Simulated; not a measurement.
# Ti2AlN: properties at the relaxed cell

Aim: for Ti2AlN, relax it again with other functionals.

Program: an electronic-structure code. Level of theory: DFT PBE, scalar-relativistic, plane waves, PAW. These are calculated values, not measurements.

1 further run of the same task is left out (set aside as unsound or not needed).

### 1 Starting point

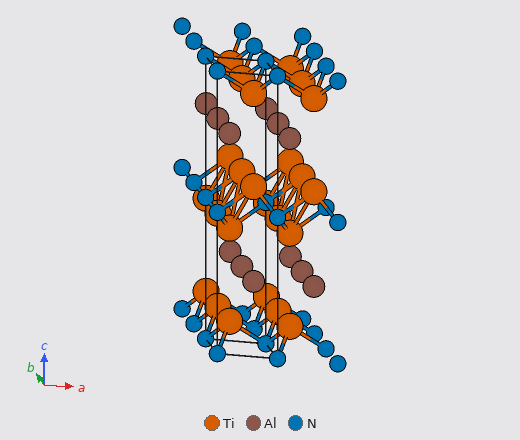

The starting structure, seen slightly off an axis (titanium orange, aluminium brown, nitrogen blue). 2×3×1 cells are drawn. Atoms on the faces are drawn again on the opposite ones.

Structure file:

```
Ti Al N
1.0
     2.99411    0.00000    0.00000
    -1.49705    2.59297    0.00000
     0.00000    0.00000   13.63712
Ti Al N
4 2 2
Direct
  0.33333 0.66667 0.08525
  0.66667 0.33333 0.58525
  0.66667 0.33333 0.91475
  0.33333 0.66667 0.41475
  0.33333 0.66667 0.75000
  0.66667 0.33333 0.25000
  0.00000 0.00000 0.00000
  0.00000 0.00000 0.50000
```

It goes back to an entry of the Materials Project, which need not be the stable form.

This cell was relaxed beforehand with the same method: volume 13.23 Å³/atom, gap on the mesh none (metal).

### 2 The cell under PBEsol

The input, input.yaml:

```yaml
crystal:
  lattice:
    - [2.9941084061, 0.0, 0.0]
    - [-1.497054203, 2.5929739414, 0.0]
    - [0.0, 0.0, 13.6371192436]
  atoms:
    - { symbol: Ti, position: [0.3333333333, 0.6666666667, 0.0852471625] }
    - { symbol: Ti, position: [0.6666666667, 0.3333333333, 0.5852471625] }
    - { symbol: Ti, position: [0.6666666667, 0.3333333333, 0.9147528375] }
    - { symbol: Ti, position: [0.3333333333, 0.6666666667, 0.4147528375] }
    - { symbol: Al, position: [0.3333333333, 0.6666666667, 0.75] }
    - { symbol: Al, position: [0.6666666667, 0.3333333333, 0.25] }
    - { symbol: "N", position: [0.0, 0.0, 0.0] }
    - { symbol: "N", position: [0.0, 0.0, 0.5] }
basis:
  ecutwfc: 420
kpoints:
  mp_grid: { grid: [15, 15, 4] }
hamiltonian:
  xc: pbesol
scf:
  occupations: { method: gaussian, width: 0.1 }
output:
  forces: true
  stress: true
  eigenvalues: true
relax:
  adjacent_minimum: "off"
  f_tol: 0.005
  max_steps: 50
  cell: { stress_tol: 0.05 }
```

Launch:

```console
$ dft run input.yaml --threads 2 --pin off --max-ram 5120MiB --backend cpu --events-out ev --progress --plain --runs-dir out
```

Log:

```text
Warning: RAYON_NUM_THREADS=2 ignored (pool sized by the plan → 2); use --threads N
Engine: dft, x86_64-unknown-linux-gnu
Pseudopotentials: kind: paw
Pseudopotential: Ti, paw, valence charge 12, recommended cutoff 420 eV (normal), Ti.paw
Pseudopotential: Al, paw, valence charge 3, recommended cutoff 420 eV (normal), Al.paw
Pseudopotential: N, paw, valence charge 5, recommended cutoff 420 eV (normal), N.paw
Functional definition: PBEsol
  exchange = pbesol_x
  correlation = pbesol_c
Crystal: 8 atoms, lattice volume = 105.874 Å³
Basis set: ecut = 420 eV, 2013 PW (Γ), exchange–correlation on 48×48×192 points (8 copies of the dense FFT grid, shifted against one another)
Bands: 40, of which v1, the nominal top of the filled ones, is band 32 counted from 1 (31 counted from 0)
Symmetry: 24 space group operations
Space group: P63/mmc (ITA 194), of the structure as read, at distance tolerance 4.7e-5 Å
k-points: 81 of 900
Non-local potential: Ti, projectors of the file, l = 0: 3, l = 1: 2, l = 2: 3, l = 3: 1
Non-local potential: Al, projectors of the file, l = 0: 2, l = 1: 2, l = 2: 1
Non-local potential: N, projectors of the file, l = 0: 2, l = 1: 2, l = 2: 1
PAW form: soft (Blöchl's): semilocal exchange-correlation on the pseudo side does not see the compensation charge
PAW frozen core: Ti, regenerated for the run's functional, and the local potential with it (the file was generated under x = pbe(κ = 0.804, μ = 0.2195149727645171), c = pbe(β = 0.06672455060314922))
PAW frozen core: Al, regenerated for the run's functional, and the local potential with it (the file was generated under x = pbe(κ = 0.804, μ = 0.2195149727645171), c = pbe(β = 0.06672455060314922))
PAW frozen core: N, regenerated for the run's functional, and the local potential with it (the file was generated under x = pbe(κ = 0.804, μ = 0.2195149727645171), c = pbe(β = 0.06672455060314922))
PAW one-centre angular grid: Ti, 590 points (default); XC on 64 Gauss nodes
PAW one-centre angular grid: Al, 110 points (default); XC on 64 Gauss nodes
PAW one-centre angular grid: N, 110 points (default); XC on 64 Gauss nodes
Initial density: superposition of atomic densities (neutral atoms: chi_scale 0, normalization atom), corrected by the library's trained network
Initial wavefunctions: pseudopotential atomic-orbital guess
Functional: x = pbesol(κ = 0.804, μ = 0.12345679012345678), c = pbesol(β = 0.046)
SCF iter   1: F=—  HF=-11711.939896 eV  |F-HF|=—  |Δ(HF+E_count)|=         —  Δρ=9.76e-3  dr2=2.02e-1  ethr=1.77e-3  ⟨swp⟩=5.3  Hψ=13075  notcnv=0
preconditioner: auto → Kerker (q_TF=auto, 2.509 Å⁻¹)  [metal: Δε(μ)=0.025 eV  Ē_g=6.569 eV  σ=0.100 eV  W_gap=0.14  n_scr=28 (ndim 8)  ℏωp=20.4 eV  f_vac=0.000  D(μ)=3.76/eV (n_scr^D=28)]
SCF iter   2: F=—  HF=-11711.911120 eV  |F-HF|=—  |Δ(HF+E_count)|=   2.88e-2  Δρ=3.81e-3  dr2=4.55e-2  ethr=3.16e-4  ⟨swp⟩=2.0  Hψ=4436  notcnv=0  defer=193
SCF iter   3: F=—  HF=-11711.905177 eV  |F-HF|=—  |Δ(HF+E_count)|=   5.94e-3  Δρ=8.55e-4  dr2=2.80e-3  ethr=7.10e-5  ⟨swp⟩=2.0  Hψ=3664  notcnv=0  defer=193
SCF iter   4: F=—  HF=-11711.904775 eV  |F-HF|=—  |Δ(HF+E_count)|=   4.02e-4  Δρ=3.34e-4  dr2=3.33e-4  ethr=4.38e-6  ⟨swp⟩=2.0  Hψ=3722  notcnv=0  defer=193
SCF iter   5: F=—  HF=-11711.904717 eV  |F-HF|=—  |Δ(HF+E_count)|=   5.84e-5  Δρ=1.25e-4  dr2=2.37e-5  ethr=5.20e-7  ⟨swp⟩=2.0  Hψ=4065  notcnv=0  defer=193
SCF iter   6: F=—  HF=-11711.904659 eV  |F-HF|=—  |Δ(HF+E_count)|=   5.76e-5  Δρ=2.77e-5  dr2=5.78e-7  ethr=3.70e-8  ⟨swp⟩=2.0  Hψ=4330  notcnv=0  defer=193
SCF iter   7: F=-11711.904659 eV  HF=-11711.904659 eV  |F-HF|=1.67e-8  |Δ(HF+E_count)|=   6.41e-8  Δρ=5.27e-6  dr2=2.70e-8  ethr=1.56e-10  ⟨swp⟩=10.2  Hψ=13370  notcnv=0
SCF 1 converged in 7 iterations: F = -11711.904659 eV  dr2 = 2.70e-8
relax step   1: F+E_penalty+E_count = -11711.90465912 eV  Δ(F+E_penalty+E_count) = +0.000e0 eV  max|allowed force component| = 3.150e-1 eV/Å  Δτ_max = 0.0000 Å  P = -5.074 GPa  Ω = 105.874 Å³  (7 SCF iters, dr2 threshold 1.00e-7 eV, accepted)
Crystal: 8 atoms, lattice volume = 102.042 Å³
Basis set: ecut = 420 eV, 1965 PW (Γ), exchange–correlation on 48×48×192 points (8 copies of the dense FFT grid, shifted against one another)
Initial density: handed on by an earlier stage of this run
Initial wavefunctions: those handed on with the density
iter 1 solved again at ethr=6.20e-5 eV; its pass at ethr=3.10e-3 eV (dr2=3.97e-2 eV) is discarded
SCF iter   1: F=—  HF=-11711.952956 eV  |F-HF|=—  |Δ(HF+E_count)|=         —  Δρ=3.64e-3  dr2=3.93e-2  ethr=6.20e-5  ⟨swp⟩=1.0  Hψ=16257  notcnv=0
preconditioner: auto → Kerker (q_TF=auto, 2.524 Å⁻¹)  [metal: Δε(μ)=0.008 eV  Ē_g=6.693 eV  σ=0.100 eV  W_gap=0.04  n_scr=28 (ndim 8)  ℏωp=20.8 eV  f_vac=0.000  D(μ)=3.72/eV (n_scr^D=28)]
SCF iter   2: F=—  HF=-11711.947907 eV  |F-HF|=—  |Δ(HF+E_count)|=   5.05e-3  Δρ=1.49e-3  dr2=1.16e-2  ethr=6.14e-5  ⟨swp⟩=2.0  Hψ=3468  notcnv=0
SCF iter   3: F=—  HF=-11711.946213 eV  |F-HF|=—  |Δ(HF+E_count)|=   1.69e-3  Δρ=6.31e-4  dr2=1.71e-3  ethr=1.81e-5  ⟨swp⟩=2.0  Hψ=3521  notcnv=0
SCF iter   4: F=—  HF=-11711.945880 eV  |F-HF|=—  |Δ(HF+E_count)|=   3.33e-4  Δρ=1.94e-4  dr2=9.27e-5  ethr=2.67e-6  ⟨swp⟩=2.0  Hψ=4039  notcnv=0
SCF iter   5: F=—  HF=-11711.945876 eV  |F-HF|=—  |Δ(HF+E_count)|=   3.98e-6  Δρ=5.74e-5  dr2=2.27e-6  ethr=1.45e-7  ⟨swp⟩=2.0  Hψ=4381  notcnv=0
SCF iter   6: F=-11711.945876 eV  HF=-11711.945876 eV  |F-HF|=2.20e-7  |Δ(HF+E_count)|=   1.05e-7  Δρ=1.84e-5  dr2=3.25e-7  ethr=1.25e-9  ⟨swp⟩=7.0  Hψ=13436  notcnv=0
SCF 2 converged in 6 iterations: F = -11711.945876 eV  dr2 = 3.25e-7
relax step   2: F+E_penalty+E_count = -11711.94587555 eV  Δ(F+E_penalty+E_count) = -4.122e-2 eV  max|allowed force component| = 2.980e-1 eV/Å  Δτ_max = 0.0127 Å  P = +0.911 GPa  Ω = 102.042 Å³  energy of the carried Pulay correction = +4.732e-3 eV  (6 SCF iters, dr2 threshold 8.00e-7 eV, accepted)
Crystal: 8 atoms, lattice volume = 103.036 Å³
iter 1 solved again at ethr=6.95e-5 eV; its pass at ethr=3.10e-3 eV (dr2=4.45e-2 eV) is discarded
SCF iter   1: F=—  HF=-11711.964183 eV  |F-HF|=—  |Δ(HF+E_count)|=         —  Δρ=2.81e-3  dr2=4.43e-2  ethr=6.95e-5  ⟨swp⟩=1.0  Hψ=13704  notcnv=0
preconditioner: auto → Kerker (q_TF=auto, 2.520 Å⁻¹)  [metal: Δε(μ)=0.003 eV  Ē_g=6.672 eV  σ=0.100 eV  W_gap=0.02  n_scr=28 (ndim 8)  ℏωp=20.7 eV  f_vac=0.000  D(μ)=3.21/eV (n_scr^D=10)]
SCF iter   2: F=—  HF=-11711.959785 eV  |F-HF|=—  |Δ(HF+E_count)|=   4.40e-3  Δρ=1.49e-3  dr2=1.69e-2  ethr=6.92e-5  ⟨swp⟩=1.3  Hψ=3282  notcnv=0
SCF iter   3: F=—  HF=-11711.957159 eV  |F-HF|=—  |Δ(HF+E_count)|=   2.63e-3  Δρ=3.68e-4  dr2=7.97e-4  ethr=2.64e-5  ⟨swp⟩=2.0  Hψ=3747  notcnv=0
SCF iter   4: F=—  HF=-11711.956962 eV  |F-HF|=—  |Δ(HF+E_count)|=   1.98e-4  Δρ=1.23e-4  dr2=2.36e-5  ethr=1.24e-6  ⟨swp⟩=2.0  Hψ=3981  notcnv=0
SCF iter   5: F=—  HF=-11711.956960 eV  |F-HF|=—  |Δ(HF+E_count)|=   2.15e-6  Δρ=6.67e-5  dr2=3.98e-6  ethr=3.69e-8  ⟨swp⟩=2.0  Hψ=4653  notcnv=0
SCF iter   6: F=-11711.956959 eV  HF=-11711.956959 eV  |F-HF|=1.15e-9  |Δ(HF+E_count)|=   6.47e-7  Δρ=1.20e-5  dr2=8.62e-8  ethr=1.25e-9  ⟨swp⟩=7.4  Hψ=13512  notcnv=0
SCF 3 converged in 6 iterations: F = -11711.956959 eV  dr2 = 8.62e-8
relax step   3: F+E_penalty+E_count = -11711.95695912 eV  Δ(F+E_penalty+E_count) = -1.108e-2 eV  max|allowed force component| = 2.872e-2 eV/Å  Δτ_max = 0.0152 Å  P = -0.118 GPa  Ω = 103.036 Å³  energy of the carried Pulay correction = +3.488e-3 eV  (6 SCF iters, dr2 threshold 8.00e-7 eV, accepted)
[... 12 lines left out ...]
relax step   4: F+E_penalty+E_count = -11711.95709500 eV  Δ(F+E_penalty+E_count) = -1.359e-4 eV  max|allowed force component| = 3.740e-4 eV/Å  Δτ_max = 0.0012 Å  P = -0.002 GPa  Ω = 103.007 Å³  energy of the carried Pulay correction = +3.523e-3 eV  (6 SCF iters, dr2 threshold 6.48e-8 eV, accepted)
[... 12 lines left out ...]
relax step   5: F+E_penalty+E_count = -11711.95400487 eV  Δ(F+E_penalty+E_count) = +3.090e-3 eV  max|allowed force component| = 3.234e-4 eV/Å  Δτ_max = 0.0000 Å  P = -0.049 GPa  Ω = 103.007 Å³  stress off target by 5.22e-2 GPa  SCF on the basis re-selected at this cell (its energy is not comparable with the rows above)  (6 SCF iters)
[... 12 lines left out ...]
relax step   6: F+E_penalty+E_count = -11711.95404650 eV  Δ(F+E_penalty+E_count) = -4.163e-5 eV  max|allowed force component| = 1.925e-4 eV/Å  Δτ_max = 0.0001 Å  P = -0.001 GPa  Ω = 102.978 Å³  energy of the carried Pulay correction = +3.713e-5 eV  (6 SCF iters, dr2 threshold 6.80e-9 eV, accepted)
iter 1 solved again at ethr=1.46e-7 eV; its pass at ethr=3.10e-3 eV (dr2=9.35e-5 eV) is discarded
SCF iter   1: F=—  HF=-11711.954075 eV  |F-HF|=—  |Δ(HF+E_count)|=         —  Δρ=1.64e-6  dr2=1.94e-9  ethr=1.46e-7  ⟨swp⟩=3.6  Hψ=20589  notcnv=0
eigensolver tolerance schedule: the retry pair's looser diagonalisation over-reported the residual by 48198.84 of it (diagonalisation noise at an unbounded share of the residual, at the tolerance the schedule requests for it); recorded, not acted on — ethr = c·dr2/N_el stays at c = 1.0e-1
SCF iter   2: F=—  HF=-11711.954017 eV  |F-HF|=—  |Δ(HF+E_count)|=   5.76e-5  Δρ=7.97e-7  dr2=3.17e-10  ethr=3.03e-12  ⟨swp⟩=3.6  Hψ=7131  notcnv=0
SCF iter   3: F=—  HF=-11711.954017 eV  |F-HF|=—  |Δ(HF+E_count)|=  1.27e-11  Δρ=5.39e-7  dr2=1.32e-10  ethr=1.00e-12  ⟨swp⟩=1.0  Hψ=3240  notcnv=0
iter 4 did not close the SCF: its close was put off for the readings that it lacked (scf_convergence_deferred on its scf_iter line)
SCF iter   4: F=-11711.954017 eV  HF=-11711.954017 eV  |F-HF|=7.28e-12  |Δ(HF+E_count)|=  2.91e-11  Δρ=1.41e-7  dr2=1.60e-11  ethr=1.00e-12  ⟨swp⟩=1.0  Hψ=3240  notcnv=0
iter 5 did not close the SCF: its close was put off for the readings that it lacked (scf_convergence_deferred on its scf_iter line)
SCF iter   5: F=-11711.954017 eV  HF=-11711.954017 eV  |F-HF|=0.00e0  |Δ(HF+E_count)|=  1.82e-12  Δρ=3.98e-8  dr2=1.87e-12  ethr=1.00e-12  ⟨swp⟩=1.0  Hψ=3240  notcnv=0
iter 6 did not close the SCF: its close was put off for the readings that it lacked (scf_convergence_deferred on its scf_iter line)
SCF iter   6: F=-11711.954017 eV  HF=-11711.954017 eV  |F-HF|=5.46e-12  |Δ(HF+E_count)|=  1.82e-12  Δρ=2.64e-8  dr2=6.21e-13  ethr=1.00e-12  ⟨swp⟩=1.0  Hψ=3240  notcnv=0
iter 7 did not close the SCF: its close was put off for the readings that it lacked (scf_convergence_deferred on its scf_iter line)
SCF iter   7: F=-11711.954017 eV  HF=-11711.954017 eV  |F-HF|=1.82e-12  |Δ(HF+E_count)|=    0.00e0  Δρ=1.23e-8  dr2=1.19e-13  ethr=1.00e-12  ⟨swp⟩=1.0  Hψ=3240  notcnv=0
SCF iter   8: F=-11711.954017 eV  HF=-11711.954017 eV  |F-HF|=0.00e0  |Δ(HF+E_count)|=  1.82e-12  Δρ=4.11e-9  dr2=1.32e-14  ethr=1.00e-12  ⟨swp⟩=1.7  Hψ=7245  notcnv=0
SCF 7 converged in 8 iterations: F = -11711.954017 eV  dr2 = 1.32e-14
relax step   7: F+E_penalty+E_count = -11711.95401743 eV  Δ(F+E_penalty+E_count) = +2.907e-5 eV  max|allowed force component| = 1.941e-4 eV/Å  Δτ_max = 0.0000 Å  P = -0.001 GPa  Ω = 102.978 Å³  stress off target by 3.00e-3 GPa  SCF on the basis re-selected at this cell (its energy is not comparable with the rows above)  (8 SCF iters)
basis re-selected at this cell: Δ(F+E_penalty+E_count) = +2.907e-5 eV, ΔP = -0.000 GPa vs the last step (what re-selecting the basis moved, of the pressure what is left beyond the Pulay correction that the steps carried, after the strain that the cell walked since its last selection, with what the two solves' SCF thresholds leave and, on support functions, any second-order correction that the steps lacked; it is no measure of the basis error at this ecutwfc). This SCF's stress stands 3.00e-3 GPa from its target on what of the cell is left free (relax.cell.stress_tol is 5.00e-2 GPa) and its largest allowed force component is 1.94e-4 eV/Å (relax.f_tol is 5.00e-3 eV/Å): within both
SCF converged after 8 iterations
Free energy (F): -11711.954017 eV
Harris-Foulkes:  -11711.954017 eV  (|F-HF|=0.00e0)
Internal energy: -11711.937257 eV  (E = F + TS)
E sigma→0 (E₀):  -11711.945637 eV
Entropy (-TS):   -0.016760 eV (-2.095 meV/atom)
Fermi energy:    12.979349 eV
--- Per-component energies (eV) ---
  E_band       = -579.020708
  E_kinetic    = 1407.772443
  E_local      = -5843.273489  (includes V_loc(G=0)·N_el)
  E_nonlocal   = 144.949114
  E_hartree    = 2571.694130
  E_xc         = -591.504233
  E_vxc        = -705.592739  (∫ρ·V_xc dr)
  E_paw        = -5243.804211  (= ΣΔE_a)
  E_vpaw       = -726.264895  (= ΣTr[D̂ρ^β])
  E_aug_tail   = 0.000604  (compensation charges beyond the density's cutoff)
  E_ewald      = -4158.423627
  E_core_change = 0.652013  (= ΣΔE_core)
  E_smearing   = -0.016760  (= −TS)
  E_closure    = 0.000000  (closes the sum)
  Σ components = -11711.954017   (vs F -11711.954017, Δ=0.00e0)
--- Forces (eV/Å), atoms counted from 1 ---
  atom   1  Ti     0.00000000     0.00000000    -0.00019409
  atom   2  Ti    -0.00000000    -0.00000000    -0.00019409
  atom   3  Ti    -0.00000000    -0.00000000     0.00019409
  atom   4  Ti     0.00000000     0.00000000     0.00019409
  atom   5  Al     0.00000000     0.00000000    -0.00000000
  atom   6  Al    -0.00000000    -0.00000000     0.00000000
  atom   7  N      0.00000000     0.00000000    -0.00000000
  atom   8  N      0.00000000     0.00000000    -0.00000000
  max |Σ_I F_I| component: 8.10e-17 eV/Å
--- Stress (GPa, compression-positive) ---
        0.000081       0.000000      -0.000000
        0.000000       0.000081      -0.000000
       -0.000000      -0.000000      -0.002997
  P = ⅓ Tr σ = -0.0009 GPa (-0.009 kbar)
--- Band table (eV; the first three rows and the last of 81) ---
  k-point 0: bands = ["-43.7162", "-43.7161", "-43.6284", "-43.6283", "-20.4100", "-20.4068", "-19.9099", "-19.9063", "-19.8394", "-19.8394", "-19.8393", "-19.8393", "-19.7907", "-19.7907", "-19.7906", "-19.7906", "-2.8557", "-2.8435", "4.4002", "4.7765", "6.1141", "6.9023", "8.5223", "8.5223", "8.5236", "8.5236", "9.7785", "10.8633", "12.4545", "12.9907", "13.4215", "13.4215", "13.4390", "13.4390", "14.4585", "14.4585", "14.5031", "14.5031", "15.1420", "15.1420"]
  k-point 1: bands = ["-43.7162", "-43.7161", "-43.6284", "-43.6283", "-20.4096", "-20.4073", "-19.9093", "-19.9068", "-19.8394", "-19.8394", "-19.8393", "-19.8393", "-19.7907", "-19.7907", "-19.7906", "-19.7906", "-2.8540", "-2.8453", "4.4432", "4.7037", "6.2363", "6.7847", "8.5225", "8.5225", "8.5234", "8.5234", "9.9272", "10.6768", "12.5727", "12.9375", "13.4240", "13.4240", "13.4364", "13.4364", "14.4648", "14.4648", "14.4963", "14.4963", "15.1494", "15.1494"]
  k-point 2: bands = ["-43.7161", "-43.7161", "-43.6283", "-43.6283", "-20.4084", "-20.4084", "-19.9081", "-19.9081", "-19.8393", "-19.8393", "-19.8393", "-19.8393", "-19.7906", "-19.7906", "-19.7906", "-19.7906", "-2.8496", "-2.8496", "4.5599", "4.5599", "6.5121", "6.5121", "8.5230", "8.5230", "8.5230", "8.5230", "10.2863", "10.2863", "12.7838", "12.7838", "13.4302", "13.4302", "13.4302", "13.4302", "14.4802", "14.4802", "14.4802", "14.4802", "15.1667", "15.1667"]
  k-point 80: bands = ["-43.5893", "-43.5893", "-43.5892", "-43.5892", "-20.3076", "-20.3076", "-20.2427", "-20.2427", "-20.2424", "-20.2424", "-20.0921", "-20.0921", "-19.9413", "-19.9413", "-19.9402", "-19.9402", "-1.9880", "-1.9880", "7.1054", "7.1054", "7.1223", "7.1223", "8.1268", "8.1268", "10.4775", "10.4775", "10.8192", "10.8192", "11.3328", "11.3328", "11.8310", "11.8310", "12.7322", "12.7322", "14.1191", "14.1191", "15.0268", "15.0268", "15.0715", "15.0715"]
--- Relaxed structure (5 steps of the walk, 5 accepted, 2 SCFs on fresh bases) ---
  F+E_penalty+E_count = -11711.95401743 eV   max|allowed force component| = 1.941e-4 eV/Å   (the final SCF, on the basis selected at the relaxed cell)
  cell:  # Å, volume = 102.9777 Å³
    - [2.9645926622233785, -2.8582885910814765e-11, 0.0]
    - [-1.4822963310869357, 2.5674125573726774, 0.0]
    - [0.0, 0.0, 13.529523483695451]
  atoms:
    - { symbol: Ti, position: [0.3333333333333333, 0.6666666666666666, 0.08498565795560052] }
    - { symbol: Ti, position: [0.6666666666666666, 0.33333333333333337, 0.5849856579556006] }
    - { symbol: Ti, position: [0.6666666666666666, 0.33333333333333337, 0.9150143420443996] }
    - { symbol: Ti, position: [0.3333333333333333, 0.6666666666666666, 0.4150143420443996] }
    - { symbol: Al, position: [0.3333333333333333, 0.6666666666666666, 0.7500000000000002] }
    - { symbol: Al, position: [0.6666666666666666, 0.33333333333333337, 0.25000000000000006] }
    - { symbol: N, position: [7.757292315297455e-35, -6.228263538030811e-35, -3.1801501566962643e-20] }
    - { symbol: N, position: [2.9333427744410475e-34, 2.379119301860022e-34, 0.5000000000000001] }
```

It took 88 s on 2 threads of Intel Xeon at 2.70GHz, shared host; peak memory 0.64 GiB.

Relaxation path:

```
step  energy from step 1 (eV/cell)  largest force component (eV/Å)  pressure (GPa)  volume (Å³)
   1                        0.0000                          0.3150           -5.07       105.87
   2                       -0.0412                          0.2980            0.91       102.04
   3                       -0.0523                          0.0287           -0.12       103.04
   4                       -0.0524                          0.0004            0.00       103.01
   5                       -0.0493                          0.0003           -0.05       103.01
   6                       -0.0494                          0.0002            0.00       102.98
   7                       -0.0494                          0.0002            0.00       102.98
```

Step 1 is the start. Steps 5, 7 each repeat the geometry before them on a plane-wave basis chosen anew, so the energy can jump there without any move.

|  | before | after | change |
| --- | --- | --- | --- |
| a (Å) | 2.994 | 2.965 | -1.0 % |
| b (Å) | 2.994 | 2.965 | -1.0 % |
| c (Å) | 13.637 | 13.530 | -0.8 % |
| volume (Å³/atom) | 13.23 | 12.87 | -2.7 % |
| shortest distance (Å) | 2.083 | 2.062 | -1.0 % |
| space group (0.01 Å) | P6_3/mmc | P6_3/mmc | same |

Forces and stress were held to the start's 24 operations: a distortion of lower symmetry was not tested.

(Continued in part 2 of 3.)
